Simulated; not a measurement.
```
CELL_PARAMETERS angstrom
5.12828 0.00000 -0.01957
0.00000 5.21114 0.00000
-0.86438 0.00000 5.22430
ATOMIC_POSITIONS crystal
Zr 0.27720 0.45677 0.70939
Zr 0.72280 0.95677 0.79061
Zr 0.72280 0.54323 0.29061
Zr 0.27720 0.04323 0.20939
O 0.07010 0.16337 0.84121
O 0.92990 0.66337 0.65879
O 0.92990 0.83663 0.15879
O 0.07010 0.33663 0.34121
O 0.44858 0.74227 0.97968
O 0.55142 0.24227 0.52032
O 0.55142 0.25773 0.02032
O 0.44858 0.75773 0.47968
```

Space group P2₁/c.

Level of theory: Kohn-Sham DFT of a periodic cell, PBEsol, built-in PAW.

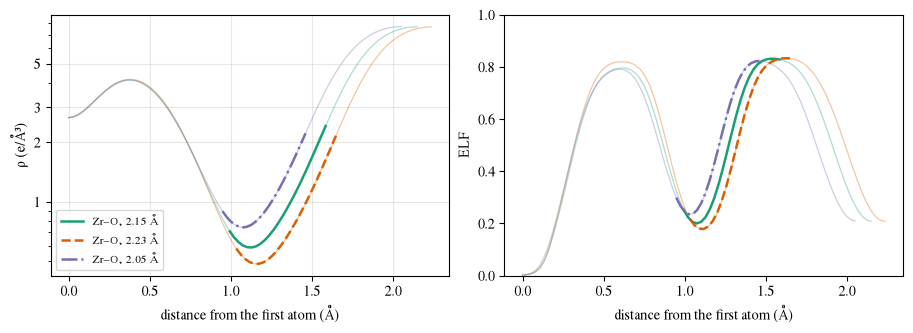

ZrO2. Valence electron density and electron localisation function along straight lines between neighbouring atoms. Thin, pale parts lie inside the atomic spheres.

Core electrons are frozen (PAW), and the valence fields are smoothed inside the atomic spheres.

### Compare the contacts.

Zr–O (2.15 Å): ρ is about 0.6 e/Å³ halfway; the ELF peaks at about 0.85 in the valence shell of O, 0.6 Å from its nucleus, and drops to about 0.20 between the two atoms (no localised pair shows between them).
Zr–O (2.23 Å): the density is about 0.49 e/Å³ at the midpoint; the ELF peaks at about 0.85 in the valence shell of O, 0.6 Å from its nucleus, and drops to about 0.20 between the two atoms; no shared electron pair shows on this line.
Zr–O (2.05 Å): ρ is about 0.77 e/Å³ halfway; the ELF peaks at about 0.80 in the valence shell of O, 0.6 Å from its nucleus, and drops to about 0.25 between the two atoms (no localised pair shows between them).

Run time: the PBEsol cell relaxation behind this (12 atoms in its input) needed 83 s of wall time on 4 threads of Intel Xeon at 2.7 GHz, with a peak memory of 0.72 GiB. Launch command: `dft run input.yaml --threads 4 --pin off --max-ram 11264MiB --backend cpu --events-out ev --progress --plain --runs-dir out`. The host was shared, so the time is rough. The program was a development build.
